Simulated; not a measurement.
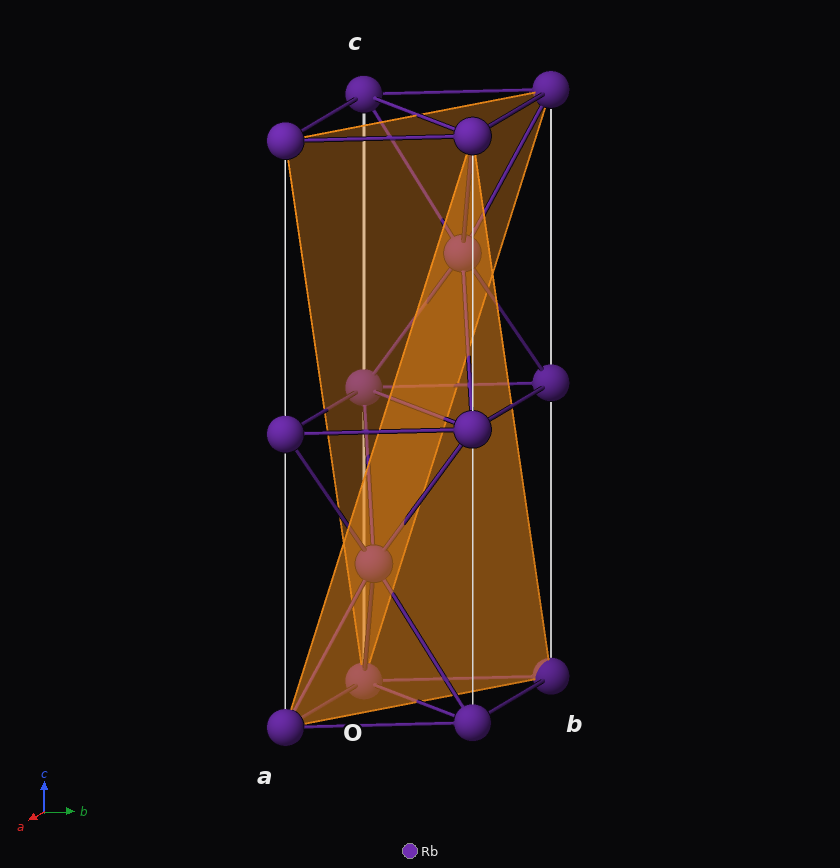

For Rb, the geometry relaxed with the program, DFT PBEsol, scalar-relativistic, plane waves, PAW: every member of one family of equally spaced planes, hx + ky + lz = a whole number, that cuts the unit cell is shaded (one member passes through the origin O). The drawing is computed from the coordinates (standard cell, symmetry found to 0.002 Å).

a = 4.977 Å, b = 4.977 Å, c = 16.144 Å, α = 90.00°, β = 90.00°, γ = 120.00°.

Question: What are the Miller indices?

Answer: (1 1 −1), in four indices (1 1 −2 −1); the opposite sign names the same planes. The member next to the origin meets the axes a at 1, b at 1, c at −1.

Question: What is the spacing?

Answer: d = 2.459 Å.

Question: Which atoms of the cell lie in these planes (within 0.03 Å)?

Answer: 1 of the 4 Rb.

Question: The space group is P6_3/mmc, No. 194. How many reflections hkl are equivalent to this one (itself included), and does it occur?

Answer: 12 reflections are equivalent in the Laue class 6/mmm. The reflection is systematically absent, by a glide plane.

Run time: a run of the PBEsol cell relaxation behind this (4 atoms in its input) took 93 s of wall time on one thread of AMD EPYC 7R43 (Zen 3), with a peak memory of 0.74 GiB. Command: `dft run input.yaml --threads 1 --pin off --max-ram 2560MiB --backend cpu --events-out ev --progress --plain --runs-dir out`. The host was shared, and the program was a development build.
